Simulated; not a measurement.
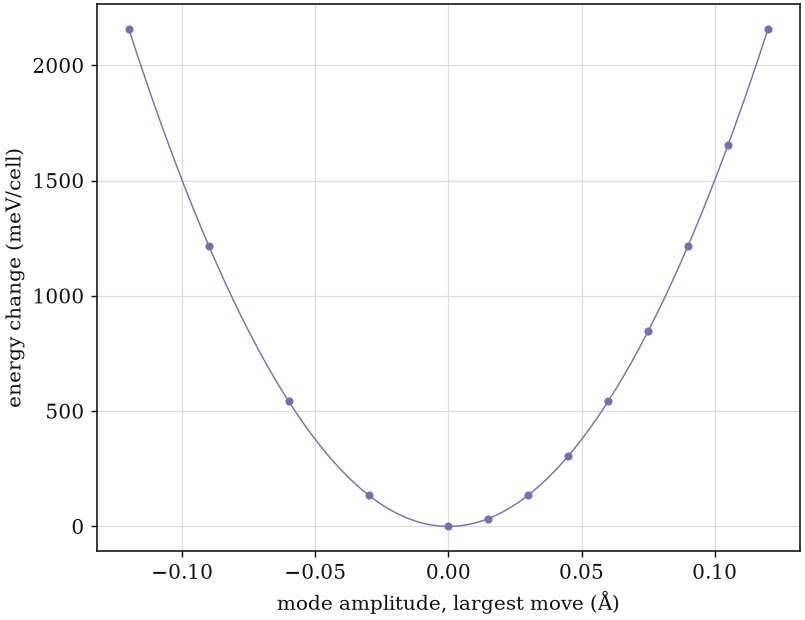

The plot gives the computed energy change against mode amplitude for C, space group R-3m (No. 166).

Starting cell:
```yaml
crystal:
  lattice:
    - [1.24565, 0.71917, 10.25388]
    - [-1.24565, 0.71917, 10.25388]
    - [0.00000, -1.43835, 10.25388]
  atoms:
    - { symbol: C, position: [0.02482, 0.02482, 0.02482] }
    - { symbol: C, position: [0.97518, 0.97518, 0.97518] }
    - { symbol: C, position: [0.10870, 0.10870, 0.10870] }
    - { symbol: C, position: [0.89130, 0.89130, 0.89130] }
    - { symbol: C, position: [0.15837, 0.15837, 0.15837] }
    - { symbol: C, position: [0.84163, 0.84163, 0.84163] }
    - { symbol: C, position: [0.37486, 0.37486, 0.37486] }
    - { symbol: C, position: [0.62514, 0.62514, 0.62514] }
    - { symbol: C, position: [0.42532, 0.42532, 0.42532] }
    - { symbol: C, position: [0.57468, 0.57468, 0.57468] }
```

Displacement pattern for amplitude 1 (x, y, z for each atom, in the order of the cell):
```csv
atom,x,y,z
C1,0.00,0.00,-0.16
C2,0.00,0.00,-0.16
C3,0.00,0.00,1.00
C4,0.00,0.00,1.00
C5,0.00,0.00,-0.27
C6,0.00,0.00,-0.27
C7,0.00,0.00,0.31
C8,0.00,0.00,0.31
C9,0.00,0.00,-0.89
C10,0.00,0.00,-0.89
```

Method: a normal mode of the cell frozen into a crystal at growing amplitude, by plane-wave density functional theory with PAW datasets, free energies less that of the undisturbed cell; scalar-relativistic. Level: LDA, no spin polarisation.

wave cutoff 420 eV; k mesh 12×12×12; occupations Gaussian; smearing width 0.05 eV; k shift (0, 0, 0) (mesh steps); start relaxed.

The points at mode amplitude −0.09, −0.03, 0.06 and 0.12 follow from computed ones by symmetry.

Give the values behind the plot as a table.

```tsv
mode amplitude, largest move (Å)	energy change (meV/cell)
-0.120	2156.5
-0.090	1217.4
-0.060	542.6
-0.030	135.9
0.000	0.0
0.015	34.0
0.030	135.9
0.045	305.5
0.060	542.6
0.075	846.7
0.090	1217.4
0.105	1654.2
0.120	2156.5
```

Run times: 9 of the runs behind this (LDA single point; inputs of 10 atoms) took 12 to 37 s of wall time each (median 20 s), on 2 threads of Arm Neoverse V2 or Intel Xeon at 2.5 GHz (Skylake/Cascade Lake). Launch command: `dft run input.yaml --threads 2 --pin off --max-ram 5120MiB --backend cpu --events-out ev --progress --plain --runs-dir out`. The hosts were shared, so the times are rough. The program was a development build.
